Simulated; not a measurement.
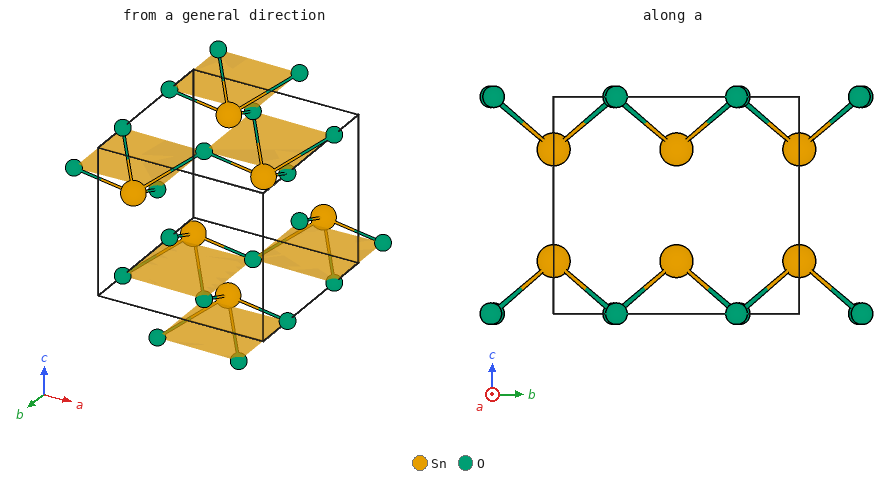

This polyhedral model is shown from a general direction and along the a axis. The lines enclose the conventional unit cell; boundary atoms appear with their images. Some neighbours outside the box are added.

Lattice: a = 5.38 Å, b = 5.38 Å, c = 4.75 Å, α = 90.00°, β = 90.00°, γ = 90.00°.

Treated as bonds: O–Sn up to 2.67 Å (cut-off distances).

The composition is SnO.

> To which lattice type does it belong?

Base-centred monoclinic.

> Space group?

C2/m (No. 12), with Sn on 4i and O on 4g.

> Describe the coordination of Sn.

Each Sn has four O at about 2.1 to 2.3 Å.

> What kind of network do the bonds form?

The bonds build SnO layers parallel to (001).

It goes back to a structure as deposited in the Crystallography Open Database. The cell was then strained or its atoms displaced on purpose. A calculation with the program used it as input.

At this level of theory the cell isn't at rest (force components up to 0.8 eV/Å), so its distances can differ from those at equilibrium, the more so the softer the solid.

Cost: the PBEsol single point behind this (4 atoms in its input) needed 8.2 s on 2 threads of Intel Xeon 6975P-C (Granite Rapids), with a peak memory of 0.74 GiB. Launch command: `dft run input.yaml --threads 2 --pin off --max-ram 5120MiB --backend cpu --events-out ev --progress --plain --runs-dir out`. The host was shared, and the program was a development build.
